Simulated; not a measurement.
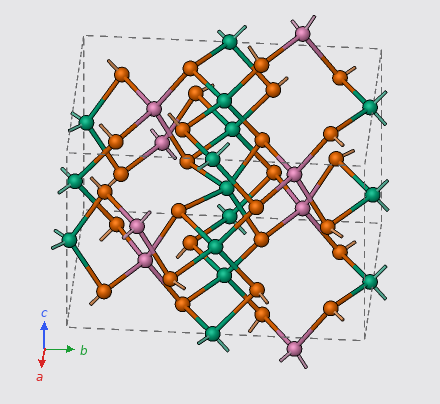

A cut-out of a periodic net derived from a crystal structure. Nodes are coloured by topological kind. Short stubs are edges that leave the cut-out.

### What net is this?

A trinodal (3,4,4)-connected, three-periodic net.

### Give point symbol and coordination sequence of each kind of node.

3-connected node: 6^3, sequence 3, 9, 15, 33, 44, 82; 4-connected node: 6^2.8^4, sequence 4, 8, 20, 28, 56, 68; 4-connected node: 6^4.8^2, sequence 4, 8, 20, 30, 60, 64.

Origin of the net. In5CuTe8 (space group C2, No. 5). Coordinates: the end point of a relaxation with DFT, PBE, plane waves, PAW. Bonds are taken as Cu–Te below 2.9 Å and In–Te below 3.3 Å; no other contact counts. The graph is simplified in the usual way: terminal and isolated atoms are pruned, two-connected atoms become edges. Te is a 3-connected node; In(4c) is a 4-connected node; In(2a), In(2b) and Cu are 4-connected nodes, in the ratio 4:1:2.

Time and hardware: the PBE relaxation behind this (14 atoms in its input) took 32 s on one NVIDIA H100 GPU, with 2 threads of AMD EPYC 7R13 (Zen 3). The host was shared, and the program was a development build.
